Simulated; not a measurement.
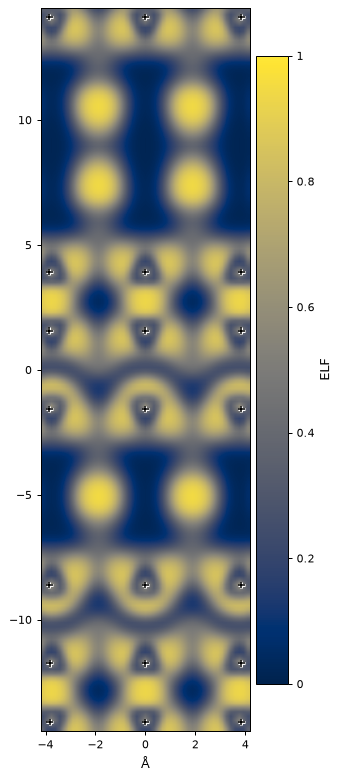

The electron localisation function on a plane through atoms (crosses mark nuclei in the plane).

Theory: DFT LDA, scalar-relativistic, plane waves, PAW.

Candidates:
A. Si, a = 3.84 Å, b = 3.84 Å, c = 28.22 Å, α = 90.00°, β = 90.00°, γ = 120.00°. Space group R-3m; not relaxed (largest force 0.4 eV/Å); computed pressure about −2 GPa in this cell.
B. NbPd3, a = 3.85 Å, b = 3.85 Å, c = 7.90 Å, α = 90.00°, β = 90.00°, γ = 90.00°. Space group I4/mmm; computed without spin polarisation.

Which system is this?

Candidate A: Si on the (010) plane of the conventional cell, which holds Si. Si–Si (2.35 Å): the ELF peaks at about 0.95 between the atoms.

Of two timed runs behind this (inputs of 4 to 6 atoms), the shorter took 4.2 s of wall time and the longer 4.4 min, on 1 to 2 threads of Arm Neoverse V1 or Arm Neoverse V2. The hosts were shared, and the program was a development build.
